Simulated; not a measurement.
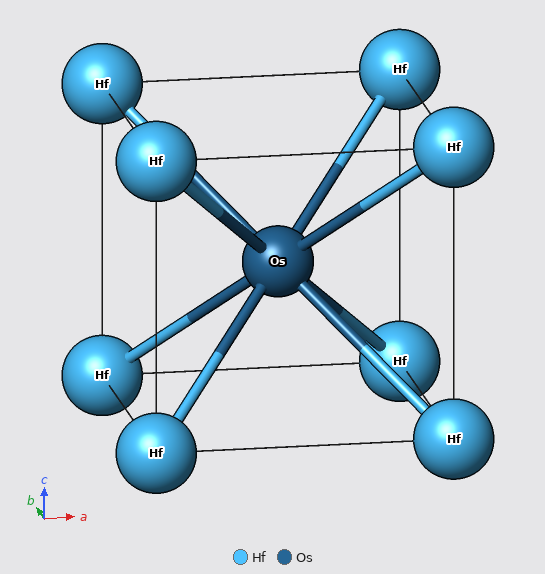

The image is a ball-and-stick drawing of a crystal, viewed slightly off an axis. Atoms at the boundary of the conventional unit cell (the box) are drawn once for each face, edge or corner they touch. Cell: a = 3.26 Å, b = 3.26 Å, c = 3.26 Å, α = 90.00°, β = 90.00°, γ = 90.00°.

Provenance: a structure as deposited in the Crystallography Open Database. Earlier steps of the study may have refined or changed the cell and positions. An electronic-structure calculation with the program was run on it.

**In words:**

It has the composition HfOs. It belongs to space group Pm-3m (No. 221) and has a primitive cubic lattice. In terms of structure types, this is caesium chloride (CsCl, B2) type. In the cell are 1 Hf, 1 Os, which makes 1 formula unit. The coordination shell of Hf holds eight Os in a cubic arrangement at about 2.8 Å. Each Os is bonded to eight Hf in a cubic arrangement at about 2.8 Å. Some metal-metal contacts may not be counted. The bonds build a three-dimensional framework.

Theory: DFT PBE, scalar-relativistic, plane waves, PAW. Numerical settings: a basis cut at 420 eV, k-points on a 14×14×14 grid, Gaussian smearing of 0.1 eV, no spin polarisation.

**What is the electronic character?**

No gap: in this calculation bands cross the Fermi level.

**What does a Bader analysis give?**

Hf +1.59 e; Os -1.59 e.

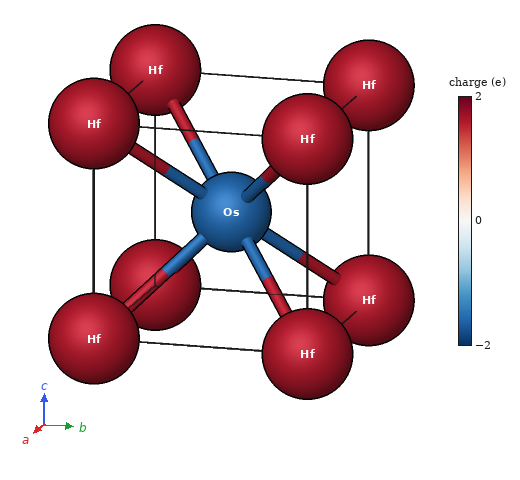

The atoms coloured by those charges. The run's cell of 2 atoms is drawn.

**Is this the optimised geometry for these settings?**

Yes. All forces vanish to within 0.01 eV/Å. The pressure is 0.0 GPa, close to zero.

The PBE single point behind this (2 atoms in its input) took 64 s of wall time on one thread of Intel Xeon at 2.5 GHz (Skylake/Cascade Lake), with a peak memory of 0.46 GiB. Launch command: `dft run input.yaml --threads 1 --pin off --max-ram 2560MiB --backend cpu --events-out ev --progress --plain --runs-dir out`. The host was shared with other jobs. The program was a development build.
